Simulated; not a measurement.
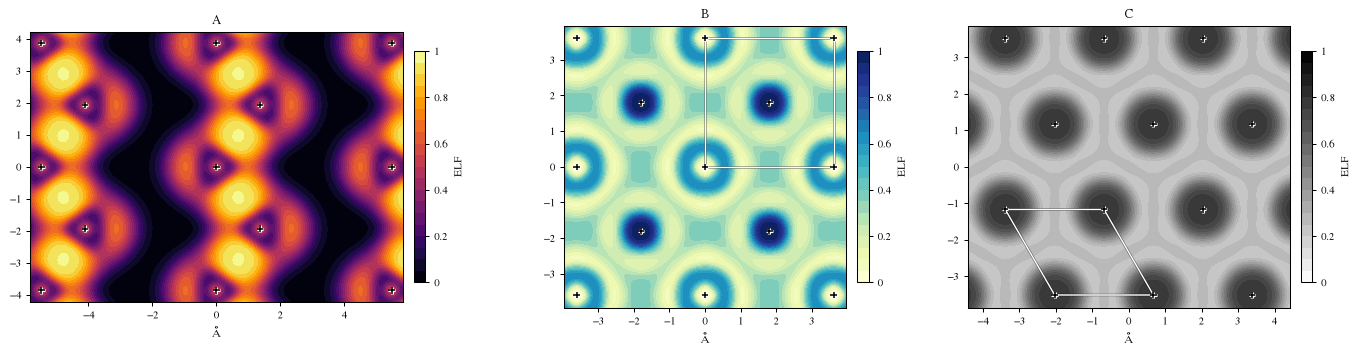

The ELF of 3 systems, each on a plane through atoms (crosses mark nuclei in the plane).

Level of theory: DFT PBE, scalar-relativistic, plane waves, PAW.

System 1: TiCo3, the (100) plane of the conventional cell. Space group Pm-3m; spin-polarised.

```yaml
crystal:
  lattice:
    - [3.60473, 0.00000, 0.00000]
    - [0.00000, 3.60473, 0.00000]
    - [0.00000, 0.00000, 3.60473]
  atoms:
    - { symbol: Ti, position: [0.00000, 0.00000, 0.00000] }
    - { symbol: Co, position: [0.00000, 0.50000, 0.50000] }
    - { symbol: Co, position: [0.50000, 0.00000, 0.50000] }
    - { symbol: Co, position: [0.50000, 0.50000, 0.00000] }
```

System 2: Si, the (110) plane of the conventional cell. Space group Fd-3m; a structure from a database of computed crystals, not necessarily the ambient phase.

```xyz
8
Lattice="5.4701 0.0000 0.0000 0.0000 5.4701 0.0000 0.0000 0.0000 5.4701" Properties=species:S:1:pos:R:3 pbc="T T T"
Si    1.3675    1.3675    1.3675
Si    4.1026    4.1026    1.3675
Si    4.1026    1.3675    4.1026
Si    1.3675    4.1026    4.1026
Si    0.0000    0.0000    0.0000
Si    2.7350    2.7350    0.0000
Si    2.7350    0.0000    2.7350
Si    0.0000    2.7350    2.7350
```

System 3: Rh (interface cell), the (001) plane of the calculation cell. Computed without spin polarisation.

```yaml
crystal:
  lattice:
    - [2.70820, 0.00000, 0.00000]
    - [-1.35410, 2.34537, 0.00000]
    - [0.00000, 0.00000, 26.54590]
  atoms:
    - { symbol: Rh, position: [0.00000, 0.00000, 0.00000] }
    - { symbol: Rh, position: [0.33333, 0.66667, 0.08356] }
    - { symbol: Rh, position: [0.66667, 0.33333, 0.16662] }
    - { symbol: Rh, position: [0.00000, 0.00000, 0.25000] }
    - { symbol: Rh, position: [0.33333, 0.66667, 0.33338] }
    - { symbol: Rh, position: [0.66667, 0.33333, 0.41644] }
    - { symbol: Rh, position: [0.33333, 0.66667, 0.91644] }
    - { symbol: Rh, position: [0.66667, 0.33333, 0.83338] }
    - { symbol: Rh, position: [0.00000, 0.00000, 0.75000] }
    - { symbol: Rh, position: [0.33333, 0.66667, 0.66662] }
    - { symbol: Rh, position: [0.66667, 0.33333, 0.58356] }
    - { symbol: Rh, position: [0.00000, 0.00000, 0.50000] }
```

Match each panel to its system.

Panel A is system 2, Si: the plane holds Si. Si–Si (2.37 Å): the ELF peaks at about 0.95 between the atoms, as expected for a covalent bond. Panel B is system 1, TiCo3: the plane holds Ti and Co. Ti–Co (2.55 Å): the ELF is about 0.25 at the midpoint: no localised pair shows between them. Panel C is system 3, Rh: the plane holds Rh. Rh–Rh (2.71 Å): the ELF is about 0.25 at the midpoint: no shared electron pair shows on this line.

Wall-clock times: PBE single point (12 atoms), 45 s on 2 threads; PBE cell relaxation (2 runs, 2 to 4 atoms), 2.1 s to 2.1 min each on 1 to 4 threads. They ran on various AMD EPYC, Arm Neoverse and Intel Xeon processors. Launch command of the longest: `dft run input.yaml --threads 1 --pin off --max-ram 2560MiB --backend cpu --events-out ev --progress --plain --runs-dir out`. Each time covers all that its run computed. The hosts were shared, and the program was a development build.
